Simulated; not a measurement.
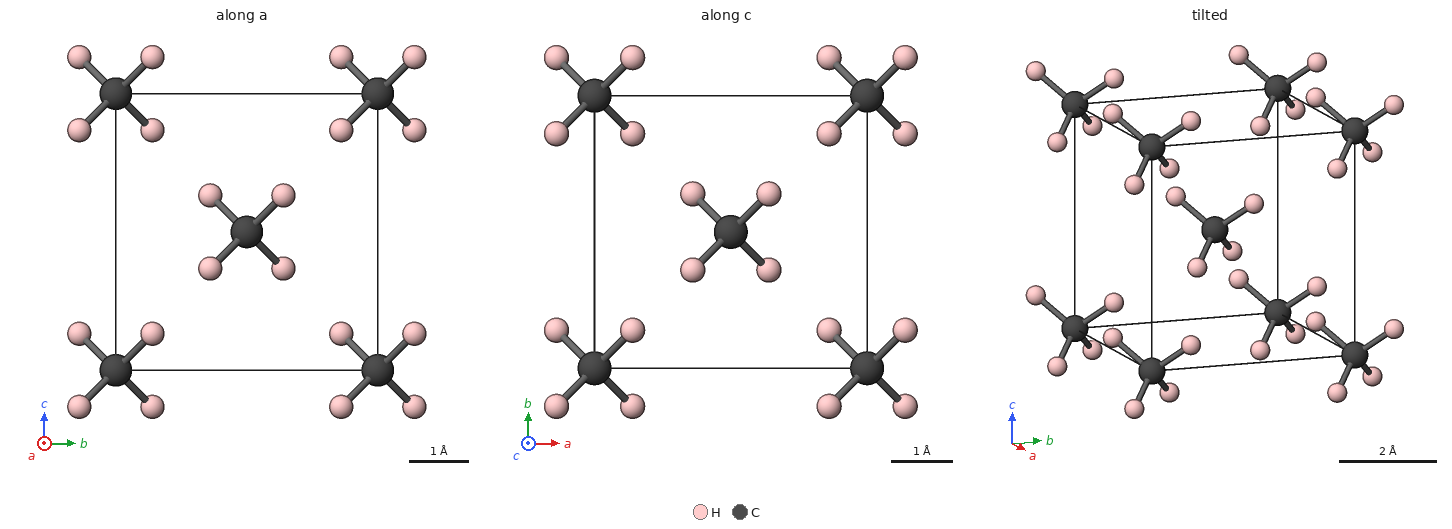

We look at a ball-and-stick model of the crystal along the a axis, along the c axis and slightly off an axis. The conventional unit cell is outlined; an atom on or near a face, edge or corner is repeated at each equivalent position. Finite groups of bonded atoms are drawn whole.

Cell parameters: a = 4.505 Å, b = 4.505 Å, c = 4.758 Å, α = 90.00°, β = 90.00°, γ = 90.00°.

Treated as bonds: C–H up to 1.37 Å (cut-off distances).

**What is the chemical formula?**

H4C. The cell holds 8 H, 2 C, counting shared atoms by their share.

**Describe the environment of the H atoms.**

One C at about 1.1 Å.

**How do the bonded atoms link up through the crystal?**

The bonds build separate H4C groups.

Provenance: a structure listed in the Materials Project. The cell was then strained or its atoms displaced on purpose. A calculation with the program used it as input.

Time and hardware: the r2SCAN single point behind this (5 atoms in its input) needed 3 s (wall time) on 4 threads of Arm Neoverse V1, with a peak memory of 0.44 GiB. The host was shared, and the program was a development build.
